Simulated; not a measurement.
# BeS: what the fields show

```
Be S
1.0
     4.85876    0.00000    0.00000
     0.00000    0.00000   -4.85876
     0.00000    4.85876    0.00000
Be S
4 4
Direct
  0.50000 0.50000 0.00000
  0.00000 0.50000 0.50000
  0.00000 0.00000 0.00000
  0.50000 0.00000 0.50000
  0.25000 0.75000 0.25000
  0.75000 0.75000 0.75000
  0.75000 0.25000 0.25000
  0.25000 0.25000 0.75000
```

Space group F-43m.

The calculation used DFT r2SCAN, scalar-relativistic, plane waves, PAW.

In a PAW calculation such maps are meaningful between the atoms, not at the nuclei.

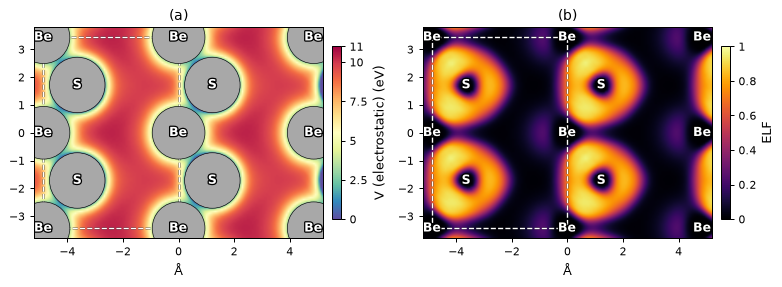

Figure 1. (a) electrostatic potential energy of an electron; (b) ELF on the (011) plane of the conventional cell. Grey discs cover the atomic cores in the potential map.

**What do the fields say about this system?**

The section cuts through Be and S sites. Be–S (2.10 Å): the ELF peaks at about 0.95 between the atoms: a polar covalent bond. Outside the cores the potential energy rises away from the atoms and is highest about 2.1 Å from the nearest atoms; its zero is arbitrary.

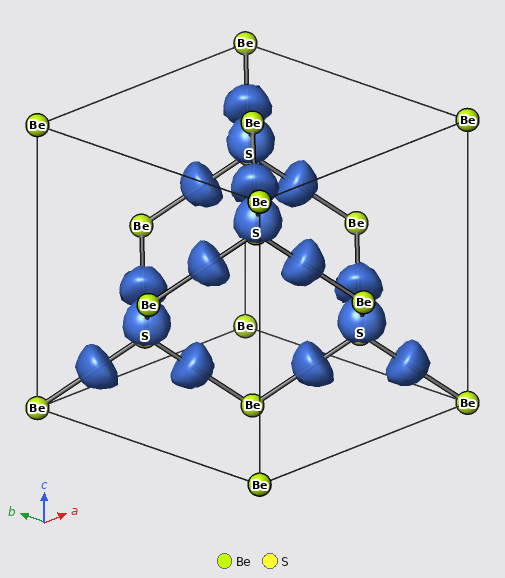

Figure 2. Isosurface of the ELF at 0.9 (blue), seen at an oblique angle. Core shells and regions of very low density are left out. Sticks mark near contacts.

**Describe the localisation domains.**

The surface consists of 16 regions between bonded Be–S atoms (shared pairs), counted in one cell of 8 atoms. Any copies at cell faces, edges or corners count once.

**Metal or insulator at this level of theory?**

It is gapped, with a Kohn–Sham gap of 3.6 eV at the computed k-points (the band edges may lie off the mesh, which would make the gap smaller).

Time and hardware: a run of the r2SCAN cell relaxation behind this (2 atoms in its input) took 19 s (wall time) on one thread of Intel Xeon at 2.5 GHz (Skylake/Cascade Lake), with a peak memory of 0.4 GiB. Launch command: `dft run input.yaml --threads 1 --pin off --max-ram 2560MiB --backend cpu --events-out ev --progress --plain --runs-dir out`. The host was shared, so the time is rough. The program was a development build.
